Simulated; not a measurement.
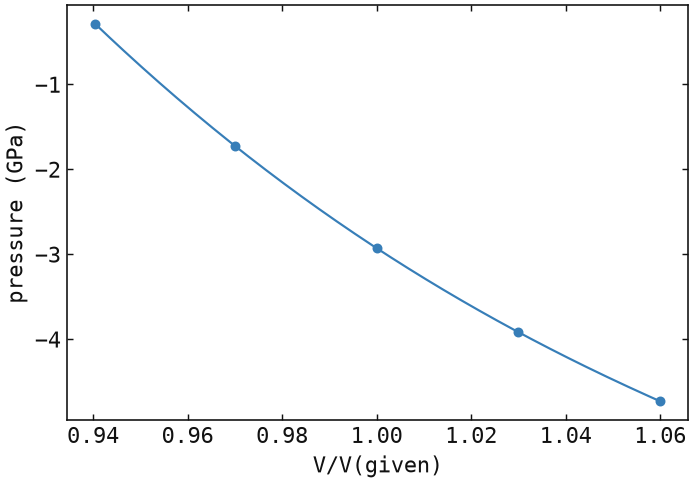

Caption: Pressure against V/V(given) for Pb, space group Fm-3m (No. 225).

V(given) is 31.05 Å³/atom.

The pressure falls from −0.289 GPa at V/V(given) 0.941 to −4.730 GPa at 1.060.

Calculation: periodic Kohn-Sham DFT of a crystal at fixed atoms, scaled to the stated factor times the given cell; pressure positive in compression. Level: LDA, no spin-orbit coupling.

```json
{"setting": "method", "value": "frozen-core PAW"}
{"setting": "relativity", "value": "scalar"}
{"setting": "k mesh", "value": "13×13×13"}
{"setting": "occupations", "value": "Fermi–Dirac"}
{"setting": "smearing width", "value": "0.05 eV"}
{"setting": "wave cutoff", "value": "420 eV"}
{"setting": "PAW set", "value": "soft_2"}
```

Cell as given: a = 3.528 Å, b = 3.528 Å, c = 3.528 Å, α = 60.00°, β = 60.00°, γ = 60.00°; 1 atom.

Note: PAW files made with PBE; no spin-orbit coupling on heavy atoms; the volumes run don't bracket the minimum of the energy, so any equilibrium value is extrapolated.

Cost: 5 timed runs behind this took 3 to 5.9 s of wall time each (median 3 s), on one thread (processor not recorded). The program was a development build.
